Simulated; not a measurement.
System: SiC, space group F-43m (No. 216).

Input file:
```
crystal:
  lattice:
    - [0.0, 2.179, 2.179]
    - [2.179, 0.0, 2.179]
    - [2.179, 2.179, 0.0]
  atoms:
    - { symbol: Si, position: [0.0, 0.0, 0.0] }
    - { symbol: C, position: [0.75, 0.75, 0.75] }
hamiltonian:
  xc: lda
  pseudopotentials: { kind: paw }
kpoints:
  mp_grid: { grid: [7, 7, 7] }
scf:
  occupations: { method: fixed }
output:
  forces: true
  stress: true
elastic:
  mode: relaxed_ion
  stencil: two_point
```

Launched with:
```bash
dft run input.yaml --threads 2 --pin off --max-ram 5632MiB --backend cpu --events-out ev --progress --plain --runs-dir out
```

Method: plane-wave DFT, no spin polarisation; elastic constants in Voigt order on the axes of the given cell. Level: LDA.

| setting | value |
| --- | --- |
| k mesh | 7×7×7 |
| occupations | fixed |
| potentials | built-in PAW |
| wave cutoff | 420 eV |
| density cutoff | 1680 eV |
| program settings | xc grid level 1 |

What does the calculation give for the Young's modulus as a function of direction in the xy, xz and yz planes?

Over all directions E runs from 324 to 528 GPa, a ratio of 1.63. E is 324 GPa along x, y and z alike, and 528 GPa along the body diagonal x + y + z. The Hill averages are K = 213 GPa and G = 189 GPa; K/G = 1.12.

Stiffness matrix C (GPa), Voigt order:
```
       xx     yy     zz     yz     xz     xy
xx  385.9  125.9  125.9    0.0    0.0    0.0
yy  125.9  385.9  125.9    0.0    0.0    0.0
zz  125.9  125.9  385.9    0.0    0.0    0.0
yz    0.0    0.0    0.0  243.2    0.0    0.0
xz    0.0    0.0    0.0    0.0  243.2    0.0
xy    0.0    0.0    0.0    0.0    0.0  243.2
```

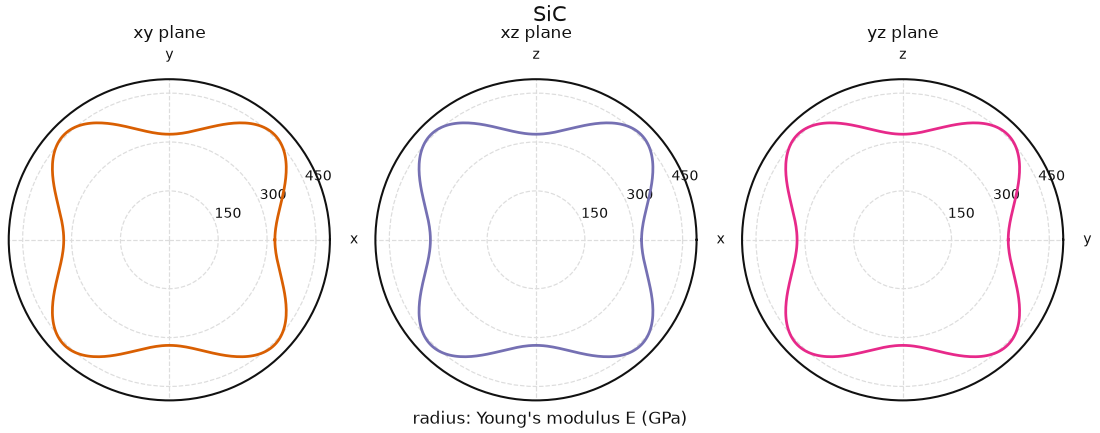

Limits of the calculation: cell stressed by over 3 GPa.

The LDA elastic-constant run behind this (2 atoms in its input) took 4.2 s on 2 threads of Intel Xeon at 2.7 GHz, with a peak memory of 0.33 GiB. The host was shared, so the time is rough. The program was a development build.
